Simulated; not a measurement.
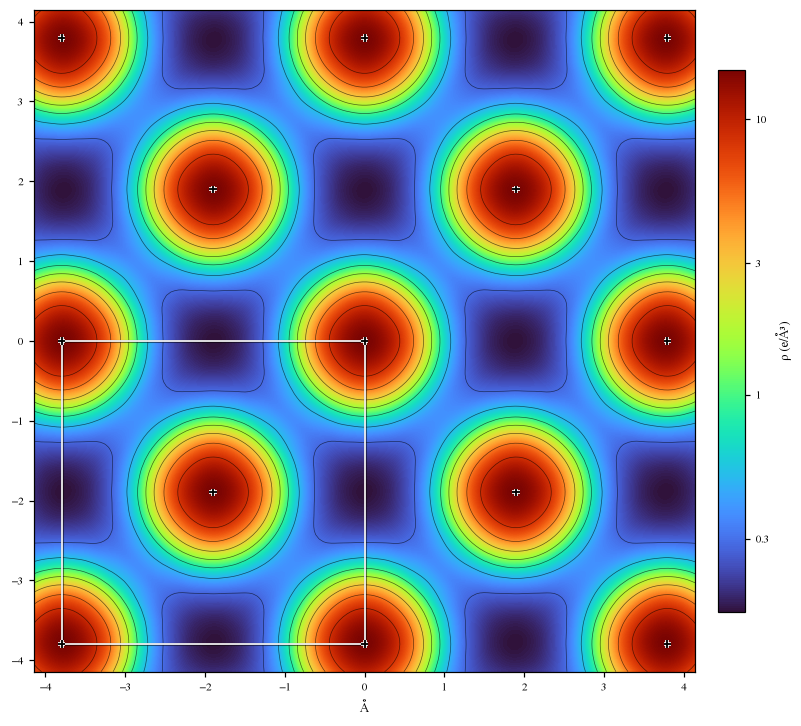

The valence charge density (pseudo) on a plane through atoms (crosses mark nuclei in the plane).

These are results of an electronic-structure code, DFT PBE+D3(BJ), scalar-relativistic, plane waves, PAW, not measurements.

Candidates:
A. Rh, a = 3.79 Å, b = 3.79 Å, c = 3.79 Å, α = 90.00°, β = 90.00°, γ = 90.00°. Space group Fm-3m; computed without spin polarisation.
B. In$_{8}$H$_{2}$Se$_{8}$O (slab), a = 8.07 Å, b = 8.07 Å, c = 24.93 Å, α = 90.00°, β = 90.00°, γ = 120.00°. 
C. H$_{2}$Rh$_{16}$S (slab), a = 5.36 Å, b = 5.36 Å, c = 25.14 Å, α = 90.00°, β = 90.00°, γ = 90.00°. Relaxed with some atoms held in place (force components of up to 0.5 eV/Å remain on those); computed without spin polarisation.

Question: Which candidate gave the map?

Answer: Candidate A: Rh on the (001) plane of the conventional cell, which holds Rh. Rh–Rh (2.68 Å): ρ at the midpoint is about 0.36 e/Å³.

Cost: 3 timed runs behind this took 2.8 s to 14 min of wall time each, on 4 threads of Arm Neoverse V1 or Intel Xeon Platinum 8259CL (Skylake/Cascade Lake). The hosts were shared with other jobs. The program was a development build.
